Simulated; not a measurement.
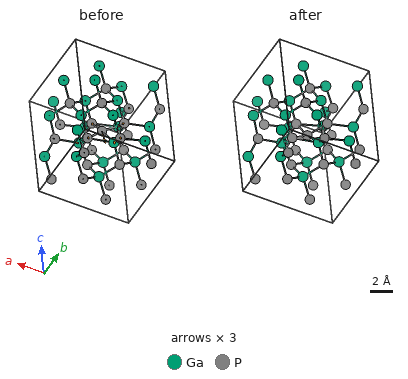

The structure of a defect cell of composition Ga$_{24}$P$_{25}$ (cell charge +2) before (left) and after (right) a relaxation, at one scale. The orange arrows give the displacements, magnified 3 times.

A ball-and-stick model of the cell of the calculation (origin shifted), seen from a free direction.

Case: P interstitial, charge +2, atoms relaxed at the host's cell.

All numbers below come from DFT PBE, scalar-relativistic, plane waves, PAW. Set-up: plane-wave cutoff 420 eV; k-point mesh 2 × 2 × 2; occupations gaussian; smearing width 0.01 eV; mesh shifted by (0.5, 0.5, 0.5); collinear spin; atoms relaxed in a fixed cell; force threshold 0.025 eV/Å; at most 45 steps.

> Summarise the run.

After 7 geometry steps the energy has fallen by 0.302 eV per cell of the calculation. The largest force component goes from 0.36 to 0.0054 eV/Å. A P atom moves most: 0.45 Å along [−1 −1 −1]. By element the largest moves are P 0.45 Å, Ga 0.12 Å. The cell stays as it was. Some distances before and after: Ga–P 2.428 → 2.500 Å, Ga–P 2.540 → 2.580 Å, Ga–P 2.325 → 2.293 Å, Ga–P 2.370 → 2.399 Å. Bond angles that change, for instance: P–Ga–P 100.3° → 86.6°, Ga–P–P 96.8° → 109.5°, P–Ga–P 142.0° → 152.1°. The run took 8.5 min on 4 threads of Oxide Virtual Turin-like Processor (Zen 5), with other jobs on the host, peak memory 4.8 GiB.

Limits of the set-up: the cell is charged, on a uniform background, and energies carry no finite-size correction.
